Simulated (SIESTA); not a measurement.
# Energy of GeSe$_{2}$ along an even scaling of the cell

System: GeSe$_{2}$ (6 atoms in the cell).
Method: Kohn-Sham DFT of a periodic cell, LDA, PseudoDojo 0.4 standard, converted to PSML, no spin polarisation (SIESTA 5.4.2).

The 7 runs differ only in the geometry, by an even scaling of the cell at fixed fractional positions. The structure derives from a Materials Project entry.

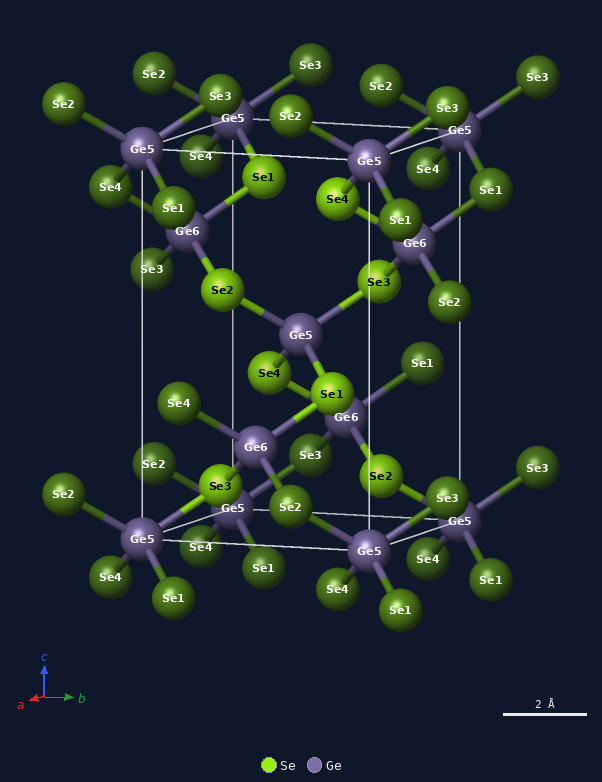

Figure 1. The structure of run 4 (ball-and-stick view of the cell 2 times as large as that of the calculation, set on its symmetry axes, seen slightly off an axis; neighbours outside the cell are drawn fainter; atoms are numbered from 1 in the order of the input).

## Input of run 4
```
SystemName                      GeSe2
SystemLabel                     GeSe2
NumberOfSpecies                 2
NumberOfAtoms                   6
%block ChemicalSpeciesLabel
  1  34 Se
  2  32 Ge
%endblock ChemicalSpeciesLabel

LatticeConstant                 1.0 Ang
%block LatticeVectors
    -2.9683150457     2.9683150457     4.7856540259
     2.9683150457    -2.9683150457     4.7856540259
     2.9683150457     2.9683150457    -4.7856540259
%endblock LatticeVectors
AtomicCoordinatesFormat         Fractional
%block AtomicCoordinatesAndAtomicSpecies
     0.1129567800     0.1250000000     0.4879567800  1  Se
     0.8750000000     0.3629567800     0.9879567800  1  Se
     0.3750000000     0.8870432200     0.0120432200  1  Se
     0.6370432200     0.6250000000     0.5120432200  1  Se
     0.0000000000     0.0000000000     0.0000000000  2  Ge
     0.7500000000     0.2500000000     0.5000000000  2  Ge
%endblock AtomicCoordinatesAndAtomicSpecies

%block kgrid.MonkhorstPack
    4   0   0  0.0
    0   4   0  0.0
    0   0   4  0.0
%endblock kgrid.MonkhorstPack
XC.Functional                   LDA
XC.Authors                      PW92
PAO.BasisSize                   DZP
PAO.EnergyShift                 0.003 Ry
Mesh.Cutoff                     800 Ry
OccupationFunction              FD
ElectronicTemperature           0.05 eV
MaxSCFIterations                120
SCF.MustConverge                false
SCF.Mixer.Method                Pulay
SCF.Mixer.Weight                0.25
SCF.Mixer.History               8
SCF.DM.Tolerance                5.0e-05
SCF.H.Tolerance                 1.0e-03 eV
WriteForces                     true
Charge.Mulliken                 end
%block PAO.Basis
  Se 4
  n=4 0 2
    5.129 0.000
  n=4 1 2
    6.695 0.000
  n=3 2 2
    2.657 0.000
  n=4 2 1
    6.695
  Ge 4
  n=4 0 2
    5.960 0.000
  n=4 1 2
    8.098 0.000
  n=3 2 2
    3.189 0.000
  n=4 2 1
    8.098
%endblock PAO.Basis
```

Command:
```bash
siesta GeSe2.fdf > GeSe2.out 2>&1
```

Lattice vectors (Å) and fractional positions of run 4:
```
  -2.968315    2.968315    4.785654
   2.968315   -2.968315    4.785654
   2.968315    2.968315   -4.785654
Se  0.112957  0.125000  0.487957
Se  0.875000  0.362957  0.987957
Se  0.375000  0.887043  0.012043
Se  0.637043  0.625000  0.512043
Ge  0.000000  0.000000  0.000000
Ge  0.750000  0.250000  0.500000
```

Run 3 differs from it as follows:
```diff
-    -2.9683150457     2.9683150457     4.7856540259
-     2.9683150457    -2.9683150457     4.7856540259
-     2.9683150457     2.9683150457    -4.7856540259
+    -2.9483928679     2.9483928679     4.7535345747
+     2.9483928679    -2.9483928679     4.7535345747
+     2.9483928679     2.9483928679    -4.7535345747
```

## Results, with one run withheld

```csv
run,volume per atom (Å³),"free energy per atom, from the lowest run given (meV)",pressure (GPa),gap on the mesh (eV)
1,26.424,18.42,3.76,1.71
2,26.986,7.78,2.34,1.66
3,27.548,?,?,?
4,28.111,0.00,−0.02,1.55
5,28.673,1.86,−1.01,1.49
6,29.235,7.01,−1.90,1.41
7,29.797,15.11,−2.69,1.33
```

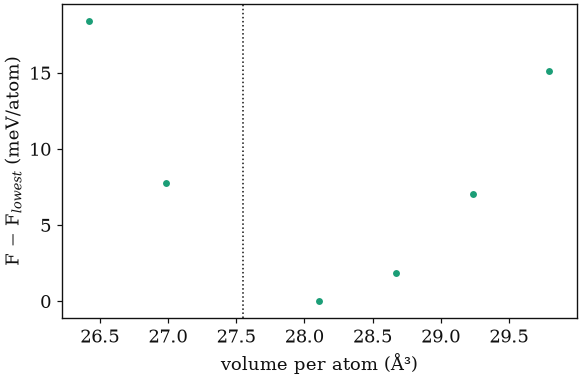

Figure 2. Free energy per atom of the runs given; the dotted line marks run 3.

Estimate the energy of run 3 from the others.

A cubic polynomial in V^(−2/3) (the Birch–Murnaghan form), fitted to the 6 runs given, misses them by at most 0.01 meV per atom. With x = V^(−2/3) − 0.10803 Å⁻², it reads F = 0.014645 − 304.85 x + 8.864e+05 x² + 3.2415e+06 x³ (meV per atom). At run 3 it gives 1.82 meV per atom, and the run itself gives 1.81. The slope of the fit gives a pressure −dF/dV of 1.09 GPa there, and the run prints 1.09 GPa. The fit has its minimum at 28.096 Å³ per atom, where V d²F/dV² gives 52.7 GPa. Cell shape and fractional positions are held, so this is the stiffness under even scaling; the relaxed bulk modulus wasn't computed. The gap on the mesh goes, without turning, from 1.71 eV in run 1 to 1.33 eV in run 7; run 3 has 1.60 eV. These are gaps of this functional on this mesh, which can miss the band edges; they aren't the measured gap.

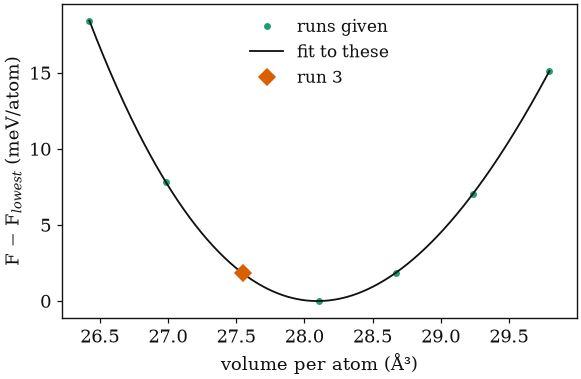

Figure 3. The fit and the withheld run.

## Some lines of the output (run 3)
```
[...]
outcell: Cell volume (Ang**3)        :    165.2903
stepf: Fermi-Dirac step function
siesta: Etot    =    -18042.589434
siesta: FreeEng =    -18042.589434
        iscf     Eharris(eV)        E_KS(eV)     FreeEng(eV)     dDmax    Ef(eV) dHmax(eV)
siesta: E_KS(eV) =           -18043.6647
siesta: E_KS - E_eggbox =    -18043.6647
siesta: Etot    =    -18043.664722
siesta: FreeEng =    -18043.664722
siesta:         Fermi =      -4.820325
siesta: Cell volume =        165.290294 Ang**3
    Orbital volume contribution        =           5.112286 eV
```

Notes: Points of doubt noted for this run: mulliken charges of long orbitals. With a small basis of atomic orbitals these values can differ much from converged plane-wave results.

Time and hardware: 7 timed runs behind this (LDA single point; inputs of 6 atoms) needed 80 to 93 s of wall time each (median 83 s), on one thread of Arm Neoverse V1. The hosts were shared with other jobs, which can slow a run.
